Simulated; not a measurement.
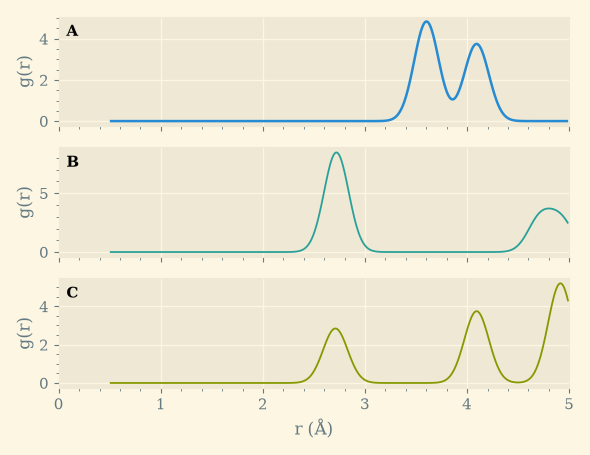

Calculated partial radial distribution functions of SnPt, each distance broadened by a Gaussian of σ = 0.12 Å. Basis of the simulation: a calculation's input that goes back to an entry of the Crystallography Open Database (an earlier step may have relaxed or displaced it).

```yaml
crystal:
  lattice:
    - [4.10140, 0.00000, 0.00000]
    - [-2.05070, 3.55192, 0.00000]
    - [0.00000, 0.00000, 5.44050]
  atoms:
    - { symbol: Sn, position: [0.33333, 0.66667, 0.25000] }
    - { symbol: Sn, position: [0.66667, 0.33333, 0.75000] }
    - { symbol: Pt, position: [0.00000, 0.00000, 0.00000] }
    - { symbol: Pt, position: [0.00000, 0.00000, 0.50000] }
```

### Which pair of elements belongs to which panel?

panel A is Sn–Sn (first distance 3.61 Å); panel B is Sn–Pt (first distance 2.73 Å); panel C is Pt–Pt (first distance 2.72 Å).

### Give the first two coordination shells of each pair (distances closer than 0.12 Å counted as one shell; neighbours averaged over all atoms of the first element).

| pair | first shell (Å) | neighbours in it | second shell (Å) | neighbours in the second |
| --- | --- | --- | --- | --- |
| Sn–Sn | 3.61 | 6 Sn per Sn | 4.10 | 6 |
| Sn–Pt | 2.73 | 6 Pt per Sn | 4.72 | 6 |
| Pt–Pt | 2.72 | 2 Pt per Pt | 4.10 | 6 |

Timing: the run behind this (4 atoms in its input) needed 3.2 min on one thread of Arm Neoverse V1, with a peak memory of 0.88 GiB. Command: `dft run input.yaml --threads 1 --pin off --max-ram 3072MiB --backend cpu --events-out ev --progress --plain --runs-dir out`. The host was shared, and the program was a development build.
